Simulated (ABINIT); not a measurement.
# Cr (Cmcm) in ABINIT: band structure with PBEsol

Aim: the band structure of Cr with PBEsol.

Program: ABINIT 10.8.3 (patched build). These are calculated values, not measurements. Logs are shortened: lines on timing, memory, paths and dates and some standing lists are left out, and cuts for length are marked. The log counts tension as positive stress, the text compression.

**1. Starting point**

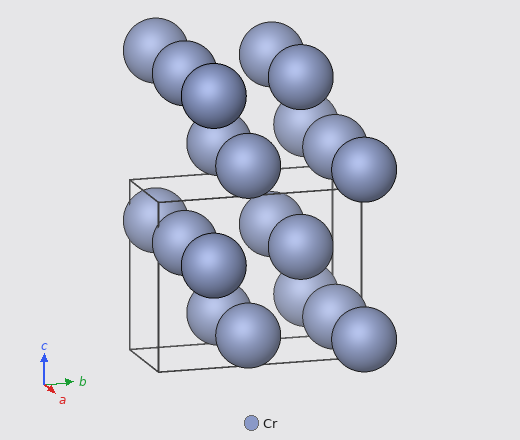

The structure, seen slightly off an axis (chromium light blue).

This isn't the form of Cr at room conditions, which is bcc.

**2. Band structure, PBEsol, collinear spin, ferromagnetic start**

The input, run.abi:

```
ndtset 2

pp_dirpath "./"
pseudos "Cr.GGA_PBE-JTH.xml"

acell 2.7206502538 2.7206502538 4.06431074 Angstrom
rprim
     0.4216089530    -0.9067777516     0.0000000000
     0.4216089530     0.9067777516     0.0000000000
     0.0000000000     0.0000000000     1.0000000000
ntypat 1
znucl 24
natom 2
typat 1 1
xcart
     1.1470505050    -1.8282263653     3.0482330550
     1.1470505050     1.8282263653     1.0160776850 Angstrom
chkprim 0
chksymtnons 0
tolsym 1.0e-6

ecut 23.0
pawecutdg 45.0
pawxcdev 0

ixc -116133

occopt 3
tsmear 0.00183747

nsppol 2
spinat
     0.0000000000     0.0000000000     3.0000000000
     0.0000000000     0.0000000000     3.0000000000

nstep 100

iomode 3
prtwf 0
prteig 0
prtebands 0
enunit 1
prtden1 1
prtvha1 1
prtvclmb1 1
prtpot1 1

kptopt1 1
ngkpt1 9 9 5
nshiftk1 1
shiftk1 0.0 0.0 0.0
nband1 20
tolvrs1 1.0e-9

iscf2 -2
getden2 1
nband2 26
nbdbuf2 4
tolwfr2 1.0e-11
kptopt2 -11
ndivsm2 8
prteig2 1
kptbounds2
     0.0000000000     0.0000000000     0.0000000000
     0.3040453018     0.3040453018     0.0000000000
     0.0000000000     0.5000000000     0.0000000000
     0.0000000000     0.5000000000     0.5000000000
     0.3040453018     0.3040453018     0.5000000000
     0.0000000000     0.0000000000     0.5000000000
     0.0000000000     0.0000000000     0.0000000000
    -0.5000000000     0.5000000000     0.0000000000
    -0.3040453018     0.6959546982     0.0000000000
    -0.3040453018     0.6959546982     0.5000000000
    -0.5000000000     0.5000000000     0.5000000000
    -0.5000000000     0.5000000000     0.0000000000
```

Potentials or basis: JTH PAW PBE v2.0.

Started as:

```sh
abinit run.abi > log 2>&1
```

run.abo:

```text
.Version 10.8.3 of ABINIT
 DATASET    1 : space group Cm c m (# 63); Bravais oC (1-face-center ortho.)
================================================================================
 Values of the parameters that define the memory need for DATASET  1.
     intxc =       0    ionmov =       0      iscf =      17    lmnmax =      18
     lnmax =       6     mgfft =      36  mpssoang =       3    mqgrid =    3001
     natom =       2  nloc_mem =       2    nspden =       2   nspinor =       1
    nsppol =       2      nsym =       8    n1xccc =       1    ntypat =       1
    occopt =       3   xclevel =       2
       mpw =         838          nfft =       20736          nkpt =          75
 PAW method is used; the additional fine FFT grid is defined by:
   mgfftf=        48    nfftf =     49152
================================================================================
================================================================================

 DATASET    2 : space group Cm c m (# 63); Bravais oC (1-face-center ortho.)
================================================================================
 Values of the parameters that define the memory need for DATASET  2.
     intxc =       0    ionmov =       0      iscf =      -2    lmnmax =      18
     lnmax =       6     mgfft =      36  mpssoang =       3    mqgrid =    3001
     natom =       2  nloc_mem =       2    nspden =       2   nspinor =       1
    nsppol =       2      nsym =       8    n1xccc =       1    ntypat =       1
    occopt =       3   xclevel =       2
       mpw =         842          nfft =       20736          nkpt =         130
 PAW method is used; the additional fine FFT grid is defined by:
   mgfftf=        48    nfftf =     49152
================================================================================
================================================================================

--------------------------------------------------------------------------------
------------- Echo of variables that govern the present computation ------------
--------------------------------------------------------------------------------
 -outvars: echo values of preprocessed input variables --------
            acell      5.1412838641E+00  5.1412838641E+00  7.6804341892E+00 Bohr
              amu      5.19961000E+01
          chkprim           0
      chksymtnons           0
             ecut      2.30000000E+01 Hartree
           enunit           1
           getden1          0
           getden2          1
             iscf1         17
             iscf2         -2
                       outvar_i_n : Printing only first  50 k-points.
              ixc     -116133
           jdtset        1    2
                       outvar_i_n : Printing only first  50 k-points.
           kptopt1          1
           kptopt2        -11
         kptrlatt        9    0    0      0    9    0      0    0    5
          kptrlen1     3.84021709E+01
          kptrlen2     3.00000000E+01
            natom           2
            nband1         20
            nband2         26
           nbdbuf1          0
           nbdbuf2          4
           ndtset           2
           ndivsm1          0
           ndivsm2          8
            ngfft          24      24      36
          ngfftdg          32      32      48
             nkpt1         75
             nkpt2        130
           nspden           2
           nsppol           2
            nstep         100
             nsym           8
           ntypat           1
                       prtocc : prtvol=0, do not print more k-points.
                       1.000000  1.000000  1.000000  1.000000  1.000000  1.000000
                       1.000000  1.000000  1.000000  1.000000  1.000000  1.000000
                       1.000000  1.000000  0.000000  0.000000  0.000000  0.000000
                       0.000000  0.000000
                       1.000000  1.000000  1.000000  1.000000  1.000000  1.000000
                       1.000000  1.000000  1.000000  1.000000  1.000000  1.000000
                       1.000000  1.000000  0.000000  0.000000  0.000000  0.000000
                       0.000000  0.000000
                       1.000000  1.000000  1.000000  1.000000  1.000000  1.000000
                       1.000000  1.000000  1.000000  1.000000  1.000000  1.000000
                       1.000000  1.000000  0.000000  0.000000  0.000000  0.000000
                       0.000000  0.000000
                       1.000000  1.000000  1.000000  1.000000  1.000000  1.000000
                       1.000000  1.000000  1.000000  1.000000  1.000000  1.000000
                       1.000000  1.000000  0.000000  0.000000  0.000000  0.000000
                       0.000000  0.000000
                       1.000000  1.000000  1.000000  1.000000  1.000000  1.000000
[... 168 lines left out ...]
                       1.000000  1.000000  1.000000  1.000000  1.000000  1.000000
[... 2900 lines left out ...]
  1.1290E+00  1.2850E+00

--- !ResultsGS
iteration_state: {dtset: 2, }
comment   : Summary of ground state results
lattice_vectors:
- [  2.1676113,  -4.6620018,   0.0000000, ]
- [  2.1676113,   4.6620018,   0.0000000, ]
- [  0.0000000,   0.0000000,   7.6804342, ]
lattice_lengths: [   5.14128,    5.14128,    7.68043, ]
lattice_angles: [ 90.000,  90.000, 130.128, ] # degrees, (23, 13, 12)
lattice_volume:   1.5522784E+02
convergence: {deltae:  0.000E+00, res2:  0.000E+00, residm:  9.987E-12, diffor:  0.000E+00, }
etotal    :  -1.74683629E+02
entropy   :   0.00000000E+00
fermie    :   3.86793029E-01
cartesian_stress_tensor: null
pressure_GPa: null
xred      :
- [  8.7053E-01,   1.2947E-01,   7.5000E-01, Cr]
- [  1.2947E-01,   8.7053E-01,   2.5000E-01, Cr]
cartesian_forces: null
force_length_stats: {min: null, max: null, mean: null, }
...

 Integrated electronic and magnetization densities in atomic spheres:
 ------------------------------------------------------------------------------------------------------------
 Radius=ratsph(iatom), smearing ratsm=  0.0000. Diff(up-dn)=approximate z local magnetic moment.
    Atom    Radius    up_density   dn_density  Total(up+dn)  Diff(up-dn)
    1 Cr   2.10818     6.122380     6.122379     12.244759     0.000001
    2 Cr   2.10818     6.122380     6.122379     12.244759     0.000001
 ------------------------------------------------------------------------------------------------------------
  Sum:                12.244761    12.244758     24.489519     0.000003
 Total magnetization (from the atomic spheres):                0.000003
 Total magnetization (exact up - dn):                          0.000003

================================================================================

 ----iterations are completed or convergence reached----

 Mean square residual over all n,k,spin=   64.267E-13; max=  99.870E-13
 reduced coordinates (array xred) for    2 atoms
       0.870532580007      0.129467420007      0.750000000000
       0.129467420007      0.870532580007      0.250000000000

 cartesian coordinates (angstrom) at end:
    1      1.14705050500000    -1.82822636530000     3.04823305500000
    2      1.14705050500000     1.82822636530000     1.01607768500000
 length scales=  5.141283864063  5.141283864063  7.680434189186 bohr
              =  2.720650253800  2.720650253800  4.064310740000 angstroms
 Eigenvalues (   eV  ) for nkpt= 130  k points, SPIN UP:
 kpt#   1, nband= 26, wtk=  1.00000, kpt=  0.0000  0.0000  0.0000 (reduced coord)
 -61.05171  -60.83989  -32.79945  -32.23910  -31.98724  -31.82754  -31.72307  -31.71176
   2.41351    6.11635    8.36124    8.60347    9.66120   10.69711   11.55217   11.58848
  11.65840   12.23654   12.39030   13.14870   20.14191   26.55987   31.25134   33.12066
  34.00242   36.76517
 kpt#   2, nband= 26, wtk=  1.00000, kpt=  0.0160  0.0160  0.0000 (reduced coord)
 -61.04940  -60.83810  -32.79676  -32.23853  -31.98729  -31.82720  -31.73488  -31.72467
   2.45076    6.14188    8.39854    8.63534    9.66204   10.69982   11.36834   11.51651
  11.55604   12.19669   12.70299   13.15822   20.14366   26.62729   31.28064   33.04825
  34.02043   36.25421
 kpt#   3, nband= 26, wtk=  1.00000, kpt=  0.0320  0.0320  0.0000 (reduced coord)
 -61.04255  -60.83281  -32.78869  -32.23691  -31.98761  -31.82628  -31.76950  -31.76275
   2.56147    6.21691    8.51038    8.72990    9.66033   10.70513   10.90334   11.41626
  11.46127   12.08403   13.18137   13.24026   20.14920   26.82631   31.36832   32.80872
  34.03644   35.09492
 kpt#   4, nband= 26, wtk=  1.00000, kpt=  0.0480  0.0480  0.0000 (reduced coord)
 -61.03140  -60.82423  -32.77545  -32.23451  -31.98884  -31.82487  -31.82477  -31.82417
[... 618 lines left out ...]
 kpt# 128, nband= 26, wtk=  1.00000, kpt= -0.5000  0.5000  0.1111 (reduced coord)
 -60.90428  -60.87326  -32.59996  -32.56174  -32.27517  -32.16215  -31.83650  -31.69762
   6.52321    6.76707    7.79458    8.14515    9.04734    9.21635   11.12250   12.63537
  13.11745   13.20091   14.29740   14.32563   21.26980   21.41241   23.96687   24.18911
  30.92650   34.96686
 kpt# 129, nband= 26, wtk=  1.00000, kpt= -0.5000  0.5000  0.0556 (reduced coord)
 -60.90504  -60.87253  -32.57625  -32.51760  -32.32209  -32.18515  -31.83983  -31.69426
   6.52931    6.92462    7.99728    7.99914    8.74995    9.15870   11.08051   12.62429
  13.12934   13.26160   14.37303   14.41195   21.85205   21.98204   23.21962   23.45024
  30.77318   34.96610
 kpt# 130, nband= 26, wtk=  1.00000, kpt= -0.5000  0.5000  0.0000 (reduced coord)
 -60.90529  -60.87229  -32.56734  -32.49611  -32.34452  -32.19381  -31.84094  -31.69316
   6.53025    6.99472    7.92813    8.12531    8.59127    9.14417   11.06642   12.62054
  13.13335   13.28222   14.39821   14.44086   22.41896   22.42874   22.59741   22.94658
  30.72163   34.96532
 Eigenvalues (   eV  ) for nkpt= 130  k points, SPIN DOWN:
 kpt#   1, nband= 26, wtk=  1.00000, kpt=  0.0000  0.0000  0.0000 (reduced coord)
 -61.05170  -60.83989  -32.79945  -32.23909  -31.98724  -31.82753  -31.72307  -31.71176
   2.41351    6.11635    8.36124    8.60347    9.66120   10.69711   11.55217   11.58848
  11.65840   12.23654   12.39030   13.14870   20.14191   26.55988   31.25134   33.12066
  34.00243   36.76527
 kpt#   2, nband= 26, wtk=  1.00000, kpt=  0.0160  0.0160  0.0000 (reduced coord)
 -61.04940  -60.83810  -32.79676  -32.23852  -31.98729  -31.82720  -31.73488  -31.72467
   2.45076    6.14188    8.39854    8.63534    9.66205   10.69982   11.36834   11.51651
  11.55604   12.19669   12.70299   13.15822   20.14366   26.62729   31.28064   33.04825
  34.02043   36.25421
 kpt#   3, nband= 26, wtk=  1.00000, kpt=  0.0320  0.0320  0.0000 (reduced coord)
 -61.04255  -60.83281  -32.78869  -32.23691  -31.98761  -31.82628  -31.76950  -31.76275
   2.56147    6.21691    8.51039    8.72990    9.66033   10.70513   10.90334   11.41626
  11.46128   12.08403   13.18137   13.24026   20.14920   26.82631   31.36832   32.80872
  34.03644   35.09492
 kpt#   4, nband= 26, wtk=  1.00000, kpt=  0.0480  0.0480  0.0000 (reduced coord)
 -61.03140  -60.82423  -32.77545  -32.23451  -31.98884  -31.82487  -31.82477  -31.82417
[... 619 lines left out ...]
 -60.90428  -60.87326  -32.59996  -32.56174  -32.27517  -32.16215  -31.83650  -31.69762
   6.52321    6.76707    7.79458    8.14515    9.04734    9.21635   11.12250   12.63537
  13.11745   13.20091   14.29740   14.32564   21.26980   21.41242   23.96688   24.18911
  30.92650   34.96686
 kpt# 129, nband= 26, wtk=  1.00000, kpt= -0.5000  0.5000  0.0556 (reduced coord)
 -60.90504  -60.87253  -32.57625  -32.51759  -32.32208  -32.18515  -31.83983  -31.69426
   6.52931    6.92462    7.99728    7.99914    8.74995    9.15870   11.08051   12.62429
  13.12934   13.26160   14.37304   14.41195   21.85205   21.98204   23.21962   23.45024
  30.77318   34.96610
 kpt# 130, nband= 26, wtk=  1.00000, kpt= -0.5000  0.5000  0.0000 (reduced coord)
 -60.90529  -60.87229  -32.56734  -32.49611  -32.34452  -32.19381  -31.84094  -31.69316
   6.53025    6.99472    7.92813    8.12531    8.59128    9.14417   11.06642   12.62054
  13.13335   13.28222   14.39821   14.44086   22.41897   22.42874   22.59741   22.94658
  30.72163   34.96532

== END DATASET(S) ==============================================================
================================================================================

 -outvars: echo values of variables after computation  --------
            acell      5.1412838641E+00  5.1412838641E+00  7.6804341892E+00 Bohr
           etotal1    -1.7468362856E+02
            fcart1    -2.4279428567E-19  3.8486318749E-03 -0.0000000000E+00
                       2.4279428567E-19 -3.8486318749E-03 -0.0000000000E+00
            rprim      4.2160895300E-01 -9.0677775160E-01  0.0000000000E+00
                       4.2160895300E-01  9.0677775160E-01  0.0000000000E+00
                       0.0000000000E+00  0.0000000000E+00  1.0000000000E+00
           strten1     1.4452541929E-04  1.7623125866E-04 -3.2237867180E-05
                       0.0000000000E+00  0.0000000000E+00  0.0000000000E+00
           xangst      1.1470505050E+00 -1.8282263653E+00  3.0482330550E+00
                       1.1470505050E+00  1.8282263653E+00  1.0160776850E+00
             xred      8.7053258001E-01  1.2946742001E-01  7.5000000000E-01
                       1.2946742001E-01  8.7053258001E-01  2.5000000000E-01
 Calculation completed.
```

It took 5.1 min on 1 thread of Arm Neoverse V1, shared host; peak memory 0.22 GiB.

Results:

```yaml
Free_energy: -4753.3837 eV
Pressure: -2.8 GPa
Largest_force: 0.198 eV/Å
Band_gap_on_the_k_mesh: none (metal or under the smearing width)
Net_moment: 0.00 μB per cell
Valence_electrons_inside_the_program's_atomic_spheres: Cr 12.24 (radii [1.1156] Å)
```

Forces on the atoms (eV/Å):
```
Cr   0.000  0.198  0.000
Cr   0.000 -0.198  0.000
```

Stress tensor (GPa, compression positive):
```
-4.25  0.00  0.00
 0.00 -5.18  0.00
 0.00  0.00  0.95
```

Levels at the corners of the path, in eV from the Fermi level:
Spin up:
| point | band 10 | band 11 | band 12 | band 13 | band 14 | band 15 | band 16 | band 17 | band 18 | band 19 |
| --- | --- | --- | --- | --- | --- | --- | --- | --- | --- | --- |
| Γ | -4.41 | -2.16 | -1.92 | -0.86 | 0.17 | 1.03 | 1.06 | 1.13 | 1.71 | 1.87 |
| X | -3.26 | -2.99 | -1.69 | -1.44 | -0.24 | 0.32 | 1.42 | 1.97 | 2.75 | 6.44 |
| S | -3.87 | -3.78 | -1.35 | -0.22 | 0.06 | 0.26 | 1.90 | 2.09 | 2.30 | 4.49 |
| R | -4.19 | -2.38 | -2.38 | 0.10 | 0.10 | 1.37 | 1.37 | 2.44 | 2.44 | 4.93 |
| A | -3.43 | -1.91 | -1.91 | -1.47 | -1.47 | 0.96 | 0.96 | 2.34 | 2.34 | 8.15 |
| Z | -5.70 | -1.93 | -1.93 | -1.18 | -1.18 | 0.56 | 0.56 | 0.81 | 0.81 | 2.35 |
| Γ | -4.41 | -2.16 | -1.92 | -0.86 | 0.17 | 1.03 | 1.06 | 1.13 | 1.71 | 1.87 |
| Y | -3.53 | -2.60 | -2.40 | -1.93 | -1.38 | 0.54 | 2.10 | 2.61 | 2.76 | 3.87 |
| X1 | -3.26 | -2.99 | -1.69 | -1.44 | -0.24 | 0.32 | 1.42 | 1.97 | 2.75 | 6.44 |
| A1 | -3.43 | -1.91 | -1.91 | -1.47 | -1.47 | 0.96 | 0.96 | 2.34 | 2.34 | 8.15 |
| T | -4.42 | -2.71 | -2.71 | 0.43 | 0.43 | 1.54 | 1.54 | 2.35 | 2.35 | 2.47 |
| Y | -3.53 | -2.60 | -2.40 | -1.93 | -1.38 | 0.54 | 2.10 | 2.61 | 2.76 | 3.87 |
Spin down:
```tsv
point	band 11	band 12	band 13	band 14	band 15	band 16	band 17	band 18
Γ	-2.16	-1.92	-0.86	0.17	1.03	1.06	1.13	1.71
X	-2.99	-1.69	-1.44	-0.24	0.32	1.42	1.97	2.75
S	-3.78	-1.35	-0.22	0.06	0.26	1.90	2.09	2.30
R	-2.38	-2.38	0.10	0.10	1.37	1.37	2.44	2.44
A	-1.91	-1.91	-1.47	-1.47	0.96	0.96	2.34	2.34
Z	-1.93	-1.93	-1.18	-1.18	0.56	0.56	0.81	0.81
Γ	-2.16	-1.92	-0.86	0.17	1.03	1.06	1.13	1.71
Y	-2.60	-2.40	-1.93	-1.38	0.54	2.10	2.61	2.76
X1	-2.99	-1.69	-1.44	-0.24	0.32	1.42	1.97	2.75
A1	-1.91	-1.91	-1.47	-1.47	0.96	0.96	2.34	2.34
T	-2.71	-2.71	0.43	0.43	1.54	1.54	2.35	2.35
Y	-2.60	-2.40	-1.93	-1.38	0.54	2.10	2.61	2.76
```

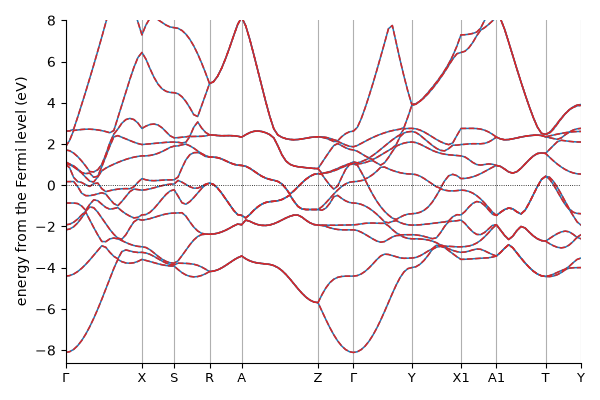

Bands along the path; spin up solid blue, spin down dashed red. Deeper bands lie below the picture.

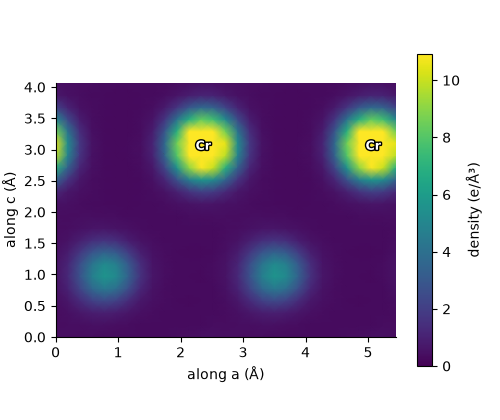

Electron density as the program wrote it (valence pseudo-density with compensation charges) in the ac plane at y = 0.129 (fractional), which holds Cr.

Caveat: the starting moments collapsed, and a magnetic state may lie lower; the PAW data sets were made with another functional, which shifts forces and pressure a little.

**3. The reference run**

An earlier run on the cell as given: functional PBE; potentials or basis JTH PAW PBE v2.0; cutoff 626 eV; k mesh 13 × 13 × 7; occupations fermi-dirac, width 0.05 eV; collinear spin, ferromagnetic start; starting moments [3.0, 3.0] μB.

* Pressure: 6.0 GPa
* Largest force: 0.182 eV/Å
* Band gap on the k mesh: none (metal or under the smearing width)
* Net moment: 0.00 μB per cell
* Valence electrons inside the program's atomic spheres: Cr 12.25 (radii [1.1156] Å)
